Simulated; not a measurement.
System: substitution (removed O, added F) in Al₂O₃.

The given structure:
```xyz
10
Lattice="2.3869 1.3781 4.3383 -2.3869 1.3781 4.3383 0.0000 -2.7562 4.3383" Properties=species:S:1:pos:R:3 pbc="T T T"
Al    0.0000    0.0000    1.9249
Al    0.0000    0.0000    4.5825
Al    0.0000    0.0000    8.4324
Al    0.0000    0.0000   11.0900
O     0.9266    1.3781    7.5920
O    -0.7302    1.4915    5.4229
O     0.7302   -1.4915    7.5920
O    -1.6567    0.1134    7.5920
O     1.6567   -0.1134    5.4229
O    -0.9266   -1.3781    5.4229
```

Method: charge states of a point defect in a periodic supercell, each relaxed, energies over the elements' standard states with the Fermi level at the host's valence band top, point-charge and potential alignment terms added, no band filling term, levels over that top; plane waves with PAW datasets; energies extrapolated to zero smearing. Level: PBEsol, allowed.

host atoms in supercell 40; wave cutoff 420 eV; k mesh 2×2×2; occupations Gaussian; smearing width 0.01 eV; k shift (0.5, 0.5, 0.5) (mesh steps); start displacement 0 Å; defect kind substitution; removed element O; added element F; defect place (0.9441, 0.5559, 0.25) (fraction of the host cell vector); host gap 6.03 eV; static dielectric xx yy zz (9.72, 9.72, 11.81).

Predict the formation energy of each charge state against the Fermi level.

Of the charges run, +1 is the lowest at every Fermi level in the gap, so no transition level between them lies inside it. Of the charges run, the lowest is +1 at the valence band top, +1 at mid-gap and +1 at the conduction band bottom, 6.03 eV higher. With the Fermi level at mid-gap the formation energy is 0.8 eV against the elements' standard states.

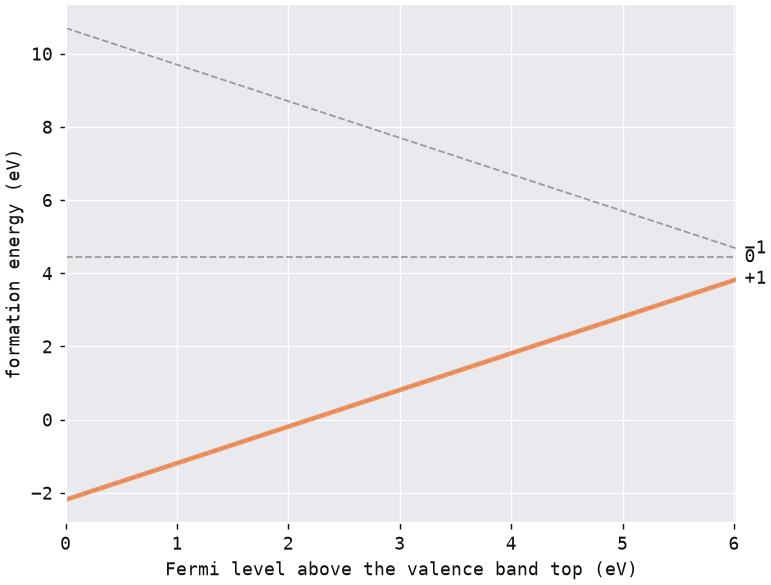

The thick line follows the lowest charge state; the axis spans the host's computed gap.

Caveats: charged cell in a neutralising background; coarse k mesh; fractional moment from partly filled bands; narrow smearing for a metal; potential alignment in doubt; small supercell; symmetry that the supercell leaves at the site kept.

Wall time of the runs with 40 atoms in the input: PBEsol single point, 3.5 s; PBEsol relaxation (3 runs), 44 s to 2.6 min each. They ran on 4 threads of Arm Neoverse N1. Launch command: `dft run input.yaml --threads 4 --pin off --max-ram 10240MiB --backend cpu --events-out ev --progress --plain --runs-dir out`. This isn't a like-for-like benchmark. The machines were shared with other jobs. The program was a development build.
